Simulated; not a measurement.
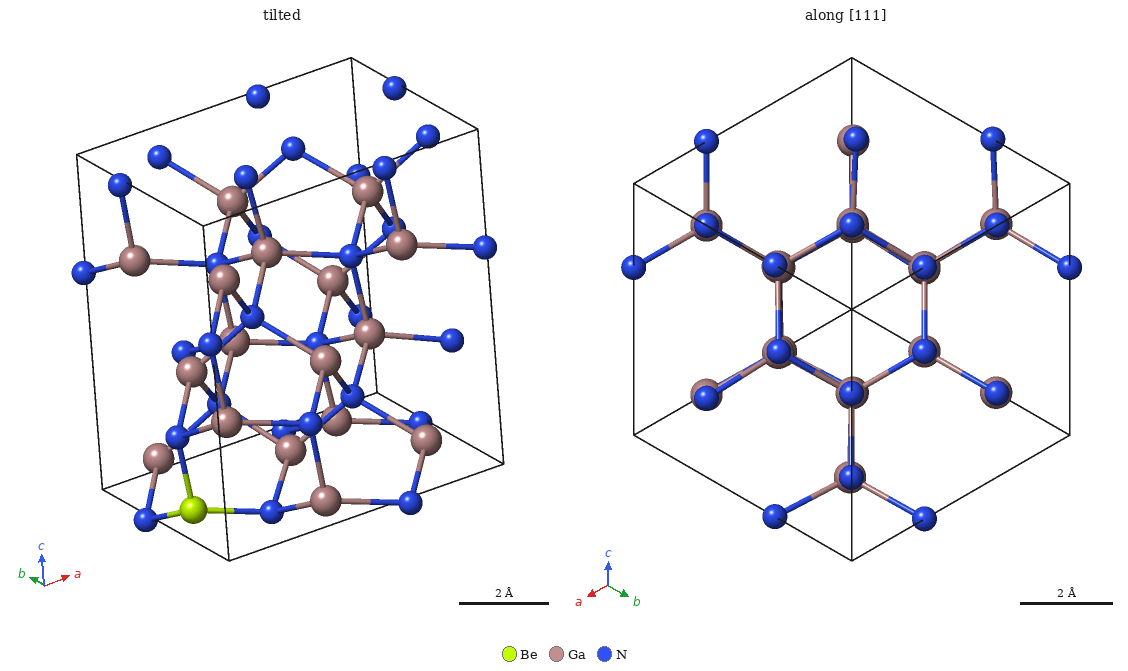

We look at a ball-and-stick model of the crystal slightly off an axis and along [111]. Lines trace the edges of the simulation cell.

- Its composition is BeGa₁₇N₁₈.
- The atoms follow space group R3m (No. 160); the Bravais lattice is rhombohedral (trigonal R).
- With Z = 1, the cell contains 1 Be, 17 Ga, 18 N.
- Each Be atom has four N in a tetrahedral arrangement at about 1.8 Å around it. Ga bonds to four N in a tetrahedral arrangement at about 1.9 Å.
- The numbers of neighbours within bonding distance are N 4.
- The bonds build a three-dimensional framework.

The initial geometry was a structure listed in the Materials Project, repeated into a supercell with a point defect put in. The atoms were relaxed in a fixed cell with DFT PBEsol, scalar-relativistic, plane waves, PAW.

The PBEsol relaxation behind this (36 atoms in its input) took 46 s of wall time on 8 threads of Arm Neoverse V1, with a peak memory of 1.8 GiB. The host was shared, and the program was a development build.
